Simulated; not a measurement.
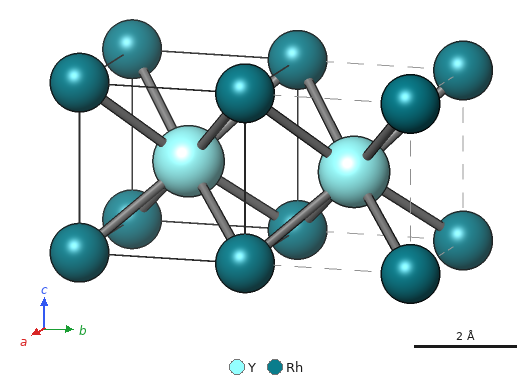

Structure drawing (ball-and-stick), viewed slightly off an axis. Solid lines give the conventional unit cell, repeated here 1×2×1 times.

YRh, space group P4mm (No. 99), a = 3.41 Å, b = 3.41 Å, c = 3.41 Å, α = 90.00°, β = 90.00°, γ = 90.00°.

All computed values are from the program, DFT PBEsol, scalar-relativistic, plane waves, PAW. Settings: wavefunction cutoff 420 eV, 14×14×14 k-mesh, Gaussian smearing of 0.15 eV, no spin polarisation.

What does the calculation say: metal or gapped?

No gap: in this calculation bands cross the Fermi level.

State the hydrostatic pressure.

The computed pressure is -2.2 GPa (stretched: it would shrink).

The model was built from a structure as deposited in the Crystallography Open Database. The cell was then strained or its atoms displaced on purpose. The program was used for an electronic-structure calculation on it.

Time and hardware: the PBEsol single point behind this (2 atoms in its input) took 9.1 s of wall time on one thread (processor not recorded). The program was a development build.
